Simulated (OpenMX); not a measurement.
## A series of single points on ScAl₃

System: ScAl₃ (4 atoms in the cell).
Method: Kohn-Sham DFT of a periodic cell, LDA, OpenMX 2013 LDA set, no spin polarisation (OpenMX 3.8.5).

The 7 runs differ only in the geometry, by an even scaling of the cell at fixed fractional positions. The structure derives from a Materials Project entry.

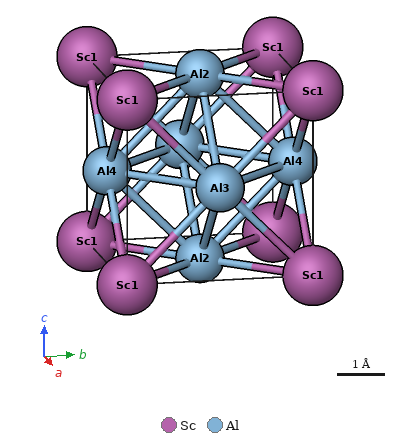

Figure 1. The structure of run 4 (ball-and-stick view of the cell of the calculation, seen slightly off an axis; atoms are numbered from 1 in the order of the input). An atom can appear more than once, as a periodic image.

**Input of run 4**
```
System.CurrrentDirectory             ./
System.Name                          ScAl3
DATA.PATH                            ./DFT_DATA13
level.of.stdout                      1
level.of.fileout                     0
Species.Number                       2
<Definition.of.Atomic.Species
  Sc  Sc7.0-s3p2d2           Sc_CA13
  Al  Al7.0-s2p2d1           Al_CA13
Definition.of.Atomic.Species>

Atoms.Number                         4
Atoms.SpeciesAndCoordinates.Unit     FRAC
<Atoms.SpeciesAndCoordinates
    1  Sc    0.0000000000    0.0000000000    0.0000000000   5.500  5.500
    2  Al    0.5000000000    0.5000000000    0.0000000000   1.500  1.500
    3  Al    0.0000000000    0.5000000000    0.5000000000   1.500  1.500
    4  Al    0.5000000000    0.0000000000    0.5000000000   1.500  1.500
Atoms.SpeciesAndCoordinates>

Atoms.UnitVectors.Unit               Ang
<Atoms.UnitVectors
     4.0878065700    0.0000000000    0.0000000000
     0.0000000000    4.0878065700    0.0000000000
     0.0000000000    0.0000000000    4.0878065700
Atoms.UnitVectors>

scf.XcType                           LDA
scf.SpinPolarization                 off
scf.ElectronicTemperature            580.226
scf.energycutoff                     400.0
scf.maxIter                          100
scf.EigenvalueSolver                 band
scf.Kgrid                            7 7 7
scf.Mixing.Type                      rmm-diisk
scf.Init.Mixing.Weight               0.05
scf.Min.Mixing.Weight                0.001
scf.Max.Mixing.Weight                0.3
scf.Mixing.History                   25
scf.Mixing.StartPulay                8
scf.criterion                        1.0e-8
scf.stress.tensor                    on
MD.Type                              nomd
Band.dispersion                      on
Band.Nkpath                          6
<Band.kpath
   11   0.000000  0.000000  0.000000    0.000000  0.500000  0.000000  G X
   11   0.000000  0.500000  0.000000    0.500000  0.500000  0.000000  X M
   15   0.500000  0.500000  0.000000    0.000000  0.000000  0.000000  M G
   18   0.000000  0.000000  0.000000    0.500000  0.500000  0.500000  G R
   15   0.500000  0.500000  0.500000    0.000000  0.500000  0.000000  R X
   11   0.500000  0.500000  0.000000    0.500000  0.500000  0.500000  M R
Band.kpath>
```

Command:
```bash
openmx ScAl3.dat -nt 1 > ScAl3.std
```

Lattice vectors (Å) and fractional positions of run 4:
```
   4.087807    0.000000    0.000000
   0.000000    4.087807    0.000000
   0.000000    0.000000    4.087807
Sc  0.000000  0.000000  0.000000
Al  0.500000  0.500000  0.000000
Al  0.000000  0.500000  0.500000
Al  0.500000  0.000000  0.500000
```

Run 3 has the same physical settings and fractional positions; its lattice vectors (Å) are:
```
   4.060371    0.000000    0.000000
   0.000000    4.060371    0.000000
   0.000000    0.000000    4.060371
```

**Results, with one run withheld**

```tsv
run	volume per atom (Å³)	free energy per atom, from the lowest run given (meV)
1	16.052	0.65
2	16.394	0.00
3	16.735	?
4	17.077	10.97
5	17.419	21.71
6	17.760	35.44
7	18.102	51.93
```

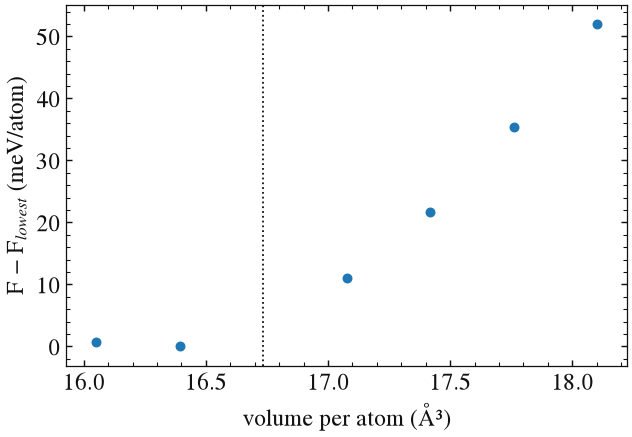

Figure 2. Free energy per atom of the runs given; the dotted line marks run 3.

Estimate the energy of run 3 from the others.

A cubic polynomial in V^(−2/3) (the Birch–Murnaghan form), fitted to the 6 runs given, misses them by at most 0.01 meV per atom. With x = V^(−2/3) − 0.15061 Å⁻², it reads F = 11.821 − 4702.2 x + 4.5429e+05 x² + 5.2642e+05 x³ (meV per atom). At run 3 it gives 3.59 meV per atom, and the run itself gives 3.59. The fit has its minimum at 16.271 Å³ per atom, where V d²F/dV² gives 98.2 GPa: the bulk modulus at this level, since symmetry fixes the shape and the positions.

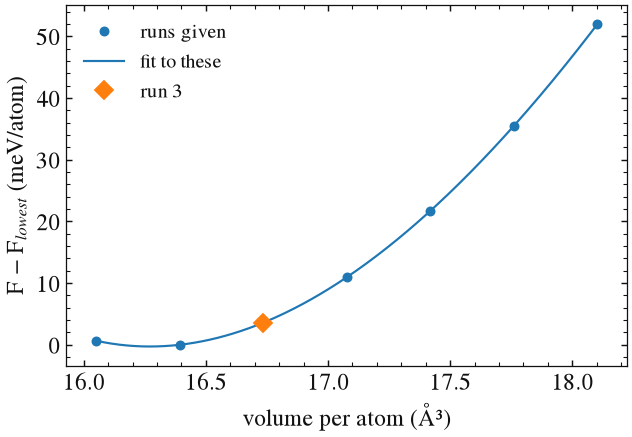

Figure 3. The fit and the withheld run.

**Some lines of the output (run 3)**
```
[...]
  Cell_Volume =    451.745250258091 (Bohr^3)
        Total energy (Hartree) at MD = 1
   kloop=0
   kloop=1
   kloop=171
```

Notes: With a small basis of atomic orbitals these values can differ much from converged plane-wave results.

Wall-clock times with 4 atoms in the input: LDA single point (6 runs), 96 s to 1.8 min each; LDA band structure, 1.9 min. They ran on one thread of Arm Neoverse V1. This isn't a like-for-like benchmark. The hosts were shared, so the times are rough.
